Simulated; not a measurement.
# LaGe3Rh: a changed input and its effect

System: LaGe3Rh (I4mm, 5 atoms in the cell).
Method of run 1: DFT, PBEsol, dispersion d3bj, plane waves, PAW, no spin polarisation.

The structure derives from a Materials Project entry. Text and figures count atoms from 1; the logs count them from 0 in places.

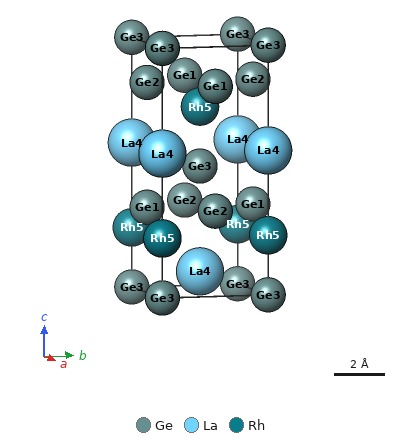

The structure as given in the input (spheres-only view of the cell 2 times as large as that of the calculation, set on its symmetry axes, seen slightly off an axis; atoms are numbered from 1 in the order of the input).

Input file, run 1:
```yaml
crystal:
  lattice:
    - [-2.2160951851, 2.2160951851, 5.0506529644]
    - [2.2160951851, -2.2160951851, 5.0506529644]
    - [2.2160951851, 2.2160951851, -5.0506529644]
  atoms:
    - { symbol: Ge, position: [0.34192515, 0.84192515, 0.5] }
    - { symbol: Ge, position: [0.84192515, 0.34192515, 0.5] }
    - { symbol: Ge, position: [0.00037862, 0.00037862, 0.0] }
    - { symbol: La, position: [0.57868442, 0.57868442, 0.0] }
    - { symbol: Rh, position: [0.23887923, 0.23887923, 0.0] }
basis:
  ecutwfc: 420
  ecutrho_ratio: 4
  xc_grid: 1
kpoints:
  mp_grid: { grid: [10, 10, 10] }
hamiltonian:
  xc: pbesol
  dispersion: d3bj
scf:
  occupations: { method: gaussian, width: 0.05 }
output:
  forces: true
  stress: true
  write_density: true
  write_potential: true
  elf: true
  volumetric_format: npy
```

Launched with:
```bash
dft run input.yaml --threads 8 --pin off --max-ram 15360MiB --backend cpu --events-out ev --progress --plain --runs-dir out
```

Hardware: 8 threads of AMD EPYC (Zen 3), 189 GiB of memory available, shared host.

Output, shortened to warnings, some set-up lines, iterations and results (run 1):
```
Basis set: ecut = 420 eV, 1961 PW (Γ)
Symmetry: 8 space group operations
k-points: 102 of 1000 (time reversal used)
Initial density: superposition of atomic densities (neutral atoms: chi_scale 0, normalization atom), corrected by the library's trained network
[...]
SCF iter   1: F=—  HF=-25266.768930 eV  |F-HF|=—  |Δ(HF+E_count)|=         —  Δρ=6.88e-3  dr2=6.46e-2  ethr=1.77e-3  ⟨swp⟩=5.7  Hψ=14201  notcnv=0
SCF iter   2: F=—  HF=-25266.762269 eV  |F-HF|=—  |Δ(HF+E_count)|=   6.66e-3  Δρ=2.97e-3  dr2=1.00e-2  ethr=9.23e-5  ⟨swp⟩=2.1  Hψ=8593  notcnv=0  defer=220
SCF iter   3: F=—  HF=-25266.761518 eV  |F-HF|=—  |Δ(HF+E_count)|=   7.51e-4  Δρ=1.44e-3  dr2=1.69e-3  ethr=1.43e-5  ⟨swp⟩=2.0  Hψ=5642  notcnv=0  defer=220
SCF iter   4: F=—  HF=-25266.761468 eV  |F-HF|=—  |Δ(HF+E_count)|=   4.96e-5  Δρ=2.65e-4  dr2=1.37e-4  ethr=2.41e-6  ⟨swp⟩=2.0  Hψ=5420  notcnv=0  defer=220
SCF iter   5: F=—  HF=-25266.761427 eV  |F-HF|=—  |Δ(HF+E_count)|=   4.09e-5  Δρ=1.50e-4  dr2=2.48e-5  ethr=1.95e-7  ⟨swp⟩=2.0  Hψ=7486  notcnv=0  defer=220
SCF iter   6: F=—  HF=-25266.761426 eV  |F-HF|=—  |Δ(HF+E_count)|=   1.54e-6  Δρ=3.98e-5  dr2=2.02e-6  ethr=3.54e-8  ⟨swp⟩=2.0  Hψ=7209  notcnv=0  defer=220
SCF iter   7: F=—  HF=-25266.761425 eV  |F-HF|=—  |Δ(HF+E_count)|=   8.16e-7  Δρ=1.68e-5  dr2=4.36e-7  ethr=2.88e-9  ⟨swp⟩=2.0  Hψ=7185  notcnv=0  defer=220
SCF iter   8: F=-25266.761425 eV  HF=-25266.761425 eV  |F-HF|=1.19e-8  |Δ(HF+E_count)|=   7.21e-8  Δρ=3.88e-6  dr2=2.15e-8  ethr=1.43e-10  ⟨swp⟩=13.7  Hψ=31895  notcnv=0
SCF 1 converged in 8 iterations: F = -25266.761425 eV  dr2 = 2.15e-8
SCF converged after 8 iterations
Free energy (F): -25266.761425 eV
Harris-Foulkes:  -25266.761425 eV  (|F-HF|=1.19e-8)
Internal energy: -25266.759215 eV  (E = F + TS)
E sigma→0 (E₀):  -25266.760320 eV
Entropy (-TS):   -0.002210 eV (-0.442 meV/atom)
Fermi energy:    13.533793 eV
--- Per-component energies (eV) ---
  E_band       = -489.264327
  E_kinetic    = 1103.176090
  E_local      = -9540.720874  (includes V_loc(G=0)·N_el)
  E_nonlocal   = 1712.754866
  E_hartree    = 4066.249181
  E_xc         = -586.514068
  E_vxc        = -622.870155  (∫ρ·V_xc dr)
  E_paw        = -14789.012464  (= ΣΔE_a)
  E_vpaw       = -1274.103634  (= ΣTr[D̂ρ^β])
  E_aug_tail   = 0.001738  (compensation charges beyond the density's cutoff)
  E_ewald      = -7233.714425
  E_disp       = -2.178778  (pairwise vdW)
  E_core_change = 3.199518  (= ΣΔE_core)
  E_smearing   = -0.002210  (= −TS)
  E_closure    = 0.000000  (closes the sum)
  Σ components = -25266.761425   (vs F -25266.761425, Δ=0.00e0)
--- Forces (eV/Å), atoms counted from 1 ---
  atom   1  Ge     0.00000000     0.00000000    -0.07158378
  atom   2  Ge    -0.00000000    -0.00000000    -0.07158378
  atom   3  Ge    -0.00000000     0.00000000     0.07631773
  atom   4  La     0.00000000    -0.00000000     0.03047311
  atom   5  Rh     0.00000000     0.00000000     0.03633677
  max |Σ_I F_I| component: 3.99e-5 eV/Å
--- Stress (GPa, compression-positive) ---
       -6.048910       0.000000      -0.000000
        0.000000      -6.048910      -0.000000
       -0.000000      -0.000000      -6.177115
  P = ⅓ Tr σ = -6.0916 GPa (-60.916 kbar)
```

For run 2 the input was changed thus:
```diff
-  xc_grid: 1
-  dispersion: d3bj
+  eigenvalues: true
+  eigenstates:
+    nscf_kmesh: { grid: [14, 14, 14] }
+    de_dk: true
+    e_range: [-2.5, 2.5]
```

How does run 2 compare with run 1?

The total energies belong to different models, so their difference says nothing on which is more stable or more accurate. The pressure goes from −6.09 to −2.48 GPa. The SCF takes 13 iterations against 8. On the same kind of shared host run 2 took about 2.3 times as long.

Output, shortened to warnings, some set-up lines, iterations and results (run 2):
```
Basis set: ecut = 420 eV, 1961 PW (Γ), exchange–correlation on 80×80×80 points (8 copies of the dense FFT grid, shifted against one another)
Symmetry: 8 space group operations
k-points: 102 of 1000 (time reversal used)
Initial density: superposition of atomic densities (neutral atoms: chi_scale 0, normalization atom), corrected by the library's trained network
[...]
SCF iter   1: F=—  HF=-25264.590179 eV  |F-HF|=—  |Δ(HF+E_count)|=         —  Δρ=6.88e-3  dr2=6.46e-2  ethr=1.77e-3  ⟨swp⟩=5.7  Hψ=14201  notcnv=0
SCF iter   2: F=—  HF=-25264.583518 eV  |F-HF|=—  |Δ(HF+E_count)|=   6.66e-3  Δρ=2.97e-3  dr2=1.00e-2  ethr=9.23e-5  ⟨swp⟩=2.1  Hψ=8593  notcnv=0  defer=220
SCF iter   3: F=—  HF=-25264.582766 eV  |F-HF|=—  |Δ(HF+E_count)|=   7.51e-4  Δρ=1.44e-3  dr2=1.69e-3  ethr=1.43e-5  ⟨swp⟩=2.0  Hψ=5642  notcnv=0  defer=220
SCF iter   4: F=—  HF=-25264.582716 eV  |F-HF|=—  |Δ(HF+E_count)|=   5.03e-5  Δρ=2.65e-4  dr2=1.37e-4  ethr=2.41e-6  ⟨swp⟩=2.0  Hψ=5420  notcnv=0  defer=220
SCF iter   5: F=—  HF=-25264.582676 eV  |F-HF|=—  |Δ(HF+E_count)|=   4.05e-5  Δρ=1.50e-4  dr2=2.48e-5  ethr=1.95e-7  ⟨swp⟩=2.0  Hψ=7486  notcnv=0  defer=220
SCF iter   6: F=—  HF=-25264.582672 eV  |F-HF|=—  |Δ(HF+E_count)|=   3.19e-6  Δρ=3.98e-5  dr2=2.02e-6  ethr=3.54e-8  ⟨swp⟩=2.0  Hψ=7187  notcnv=0  defer=220
SCF iter   7: F=—  HF=-25264.582673 eV  |F-HF|=—  |Δ(HF+E_count)|=   3.14e-7  Δρ=1.68e-5  dr2=4.36e-7  ethr=2.88e-9  ⟨swp⟩=2.0  Hψ=7207  notcnv=0  defer=220
SCF iter   8: F=—  HF=-25264.582673 eV  |F-HF|=—  |Δ(HF+E_count)|=   7.18e-8  Δρ=3.87e-6  dr2=2.15e-8  ethr=6.23e-10  ⟨swp⟩=2.0  Hψ=6768  notcnv=0  defer=220
SCF iter   9: F=—  HF=-25264.582673 eV  |F-HF|=—  |Δ(HF+E_count)|=   2.56e-9  Δρ=2.12e-6  dr2=4.56e-9  ethr=3.08e-11  ⟨swp⟩=2.1  Hψ=7500  notcnv=0  defer=220
SCF iter  10: F=—  HF=-25264.582673 eV  |F-HF|=—  |Δ(HF+E_count)|=   3.25e-9  Δρ=8.26e-7  dr2=5.83e-10  ethr=6.51e-12  ⟨swp⟩=2.5  Hψ=7405  notcnv=0  defer=220
SCF iter  11: F=—  HF=-25264.582673 eV  |F-HF|=—  |Δ(HF+E_count)|=  1.06e-10  Δρ=2.24e-7  dr2=4.44e-11  ethr=1.00e-12  ⟨swp⟩=2.1  Hψ=7218  notcnv=0  defer=218
SCF iter  12: F=—  HF=-25264.582673 eV  |F-HF|=—  |Δ(HF+E_count)|=    0.00e0  Δρ=9.71e-8  dr2=1.14e-11  ethr=1.00e-12  ⟨swp⟩=11.3  Hψ=22147  notcnv=0
SCF iter  13: F=-25264.582673 eV  HF=-25264.582673 eV  |F-HF|=1.46e-11  |Δ(HF+E_count)|=    0.00e0  Δρ=3.70e-8  dr2=1.43e-12  ethr=1.00e-12  ⟨swp⟩=5.0  Hψ=18952  notcnv=0
SCF 1 converged in 13 iterations: F = -25264.582673 eV  dr2 = 1.43e-12
NSCF: frozen V_eff on 244 k-points
SCF converged after 13 iterations
Free energy (F): -25264.582673 eV
Harris-Foulkes:  -25264.582673 eV  (|F-HF|=1.46e-11)
Internal energy: -25264.580463 eV  (E = F + TS)
E sigma→0 (E₀):  -25264.581568 eV
Entropy (-TS):   -0.002210 eV (-0.442 meV/atom)
Fermi energy:    13.533792 eV
--- Per-component energies (eV) ---
  E_band       = -489.264465
  E_kinetic    = 1103.175827
  E_local      = -9540.720258  (includes V_loc(G=0)·N_el)
  E_nonlocal   = 1712.754451
  E_hartree    = 4066.248568
  E_xc         = -586.513981
  E_vxc        = -622.869936  (∫ρ·V_xc dr)
  E_paw        = -14789.011901  (= ΣΔE_a)
  E_vpaw       = -1274.103391  (= ΣTr[D̂ρ^β])
  E_aug_tail   = 0.001738  (compensation charges beyond the density's cutoff)
  E_ewald      = -7233.714425
  E_core_change = 3.199518  (= ΣΔE_core)
  E_smearing   = -0.002210  (= −TS)
  E_closure    = -0.000000  (closes the sum)
  Σ components = -25264.582673   (vs F -25264.582673, Δ=0.00e0)
--- Forces (eV/Å), atoms counted from 1 ---
  atom   1  Ge     0.00000000     0.00000000    -0.07211281
  atom   2  Ge    -0.00000000     0.00000000    -0.07211281
  atom   3  Ge    -0.00000000    -0.00000000     0.06988937
  atom   4  La     0.00000000     0.00000000     0.03202361
  atom   5  Rh     0.00000000     0.00000000     0.04231306
  max |Σ_I F_I| component: 4.22e-7 eV/Å
--- Stress (GPa, compression-positive) ---
       -2.426400       0.000000      -0.000000
        0.000000      -2.426400       0.000000
       -0.000000      -0.000000      -2.586044
  P = ⅓ Tr σ = -2.4796 GPa (-24.796 kbar)
--- Fermi surface from the table of eigenstates, both spin states counted (twice the sheets' area in a run without spin) ---
  How far the three rows differ hints at the mesh's error and does not bound it.
  reading                E - E_F (eV)   area (Å⁻²)  resistivity times mean free path along x, y, z (Ω·m²), under one mean free path over the surface
  by tetrahedra               -0.0130       15.137  2.1956e-15  2.1956e-15  1.7407e-15
  by the states' slopes       -0.0171       15.407  2.0200e-15  2.0200e-15  1.9164e-15
  on every second point       -0.0199       13.386  2.6068e-15  2.6068e-15  1.8304e-15
```

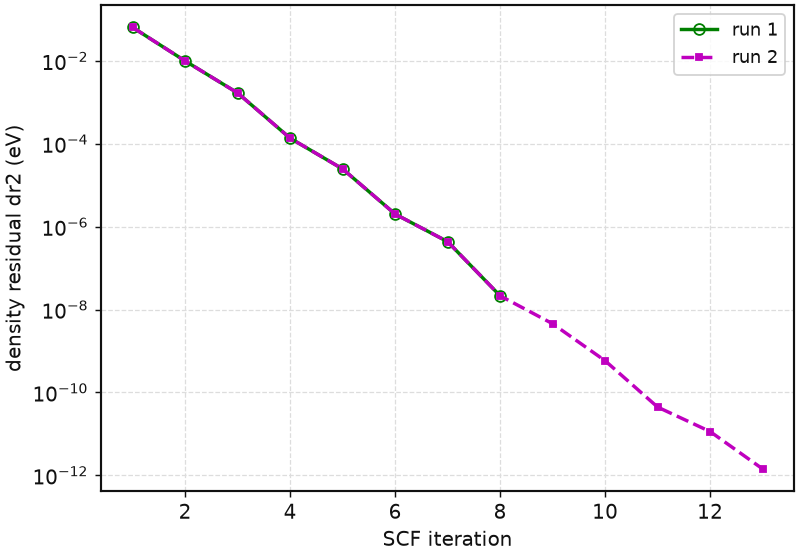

Convergence of the two runs: density residual dr2 against the SCF iteration. Run 1 takes 8 iterations in all, and run 2 takes 13.

The two runs side by side:

| quantity | run 1 | run 2 |
| --- | --- | --- |
| outcome | converged | converged |
| free energy per atom (eV) | −5053.3523 | −5052.9165 |
| energy per atom, smearing taken to zero (eV) | −5053.3521 | −5052.9163 |
| pressure (GPa) | −6.09 | −2.48 |
| largest force (eV/Å) | 0.076 | 0.072 |
| SCF iterations | 8 | 13 |
| irreducible k-points | 102 | 102 |
| plane waves at Γ | 1961 | 1961 |
| gap on the mesh (eV) | – | 0.00 |
| wall time (shared host) | 14 s | 33 s |

For run 1: The cell is under a tension of 6.1 GPa at this level, so it is not at its volume of zero pressure.
